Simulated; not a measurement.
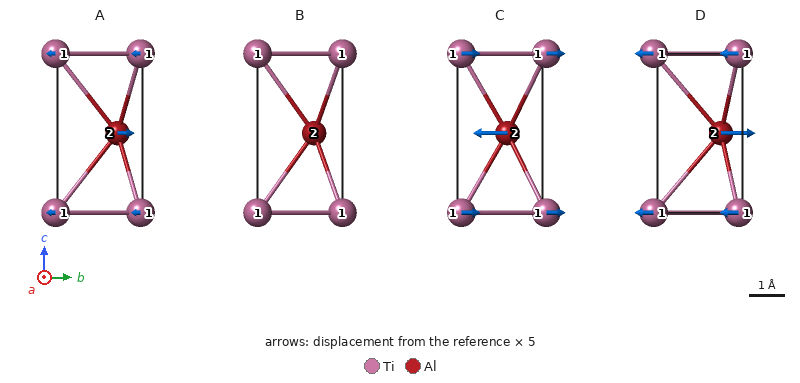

A scan of a crystal of TiAl (P-6m2): a normal mode at the zone centre (one arbitrary combination within a set of 2 degenerate modes) is frozen in with the cell fixed, the amplitude being the largest displacement of an atom. A ball-and-stick model of the cell of the calculation, seen along the a axis. Blue arrows: displacements from the reference.

All numbers below come from DFT PBEsol, scalar-relativistic, plane waves, PAW. Set-up: plane-wave cutoff 420 eV; k-point mesh 24 × 24 × 14; occupations gaussian; smearing width 0.15 eV; no spin polarisation. Energies (free energies at the smearing named) are counted from the relaxed crystal.

Q: Rank the frames from lowest to highest energy.

A: Lowest first: B (the amplitude 0.00 Å, 0.0 meV/cell), A (the amplitude 0.10 Å, 22.3 meV/cell), D (the amplitude 0.20 Å, 74.6 meV/cell), C (the amplitude −0.20 Å, 126.3 meV/cell). Over the whole scan: the harmonic wavenumber of the mode is 183 cm⁻¹, a stable vibration. The lowest computed point lies at the amplitude 0.00 Å (0.0 meV/cell). The end points stand at 126.3 meV/cell (−0.20 Å) and 74.6 meV/cell (0.20 Å). The well is lopsided: at ±0.200 Å the energy is 1.7 times higher on the negative side. At the highest point the shortest interatomic distance is 2.67 Å, against 2.83 Å in the reference.

Wall-clock times, where recorded: PBEsol single point (10 runs, 2 atoms), 9.5 to 13 s each on 1 to 2 threads; PBEsol phonon run, 48 s on 2 threads. They ran on Arm Neoverse V2 or Intel Xeon 6975P-C (Granite Rapids). This isn't a like-for-like benchmark. The hosts were shared, and the program was a development build.
